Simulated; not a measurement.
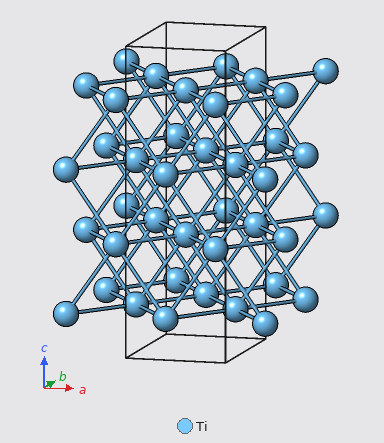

The image is a ball-and-stick drawing of a crystal, viewed slightly off an axis. The conventional unit cell is drawn as a box. Bonds that leave the box are completed with the atoms at their other ends.

Cell constants: a = 3.282 Å, b = 4.641 Å, c = 10.033 Å, α = 90.00°, β = 90.00°, γ = 90.00°.

Treated as bonds: Ti–Ti up to 3.18 Å (cut-off distances).

The composition is Ti.

Q: Which Bravais lattice does it have?

A: Base-centred orthorhombic.

Q: Name the space group.

A: Cmme (No. 67), with Ti on 4g and Ti on 4g.

Q: Describe the connectivity.

A: The contacts within bonding distance build Ti layers parallel to (001).

Provenance: a measured structure from the Crystallography Open Database. The crystal was then opened or pressed together across a cut. It was the input of a calculation with the program.

At this level of theory the run's own cell isn't at rest (stretched, at -11 GPa), so its distances can differ from those at equilibrium, the more so the softer the solid.

Time and hardware: the PBEsol single point behind this (4 atoms in its input) needed 13 s on 2 threads of Arm Neoverse V1, with a peak memory of 0.63 GiB. The host was shared with other jobs. The program was a development build.
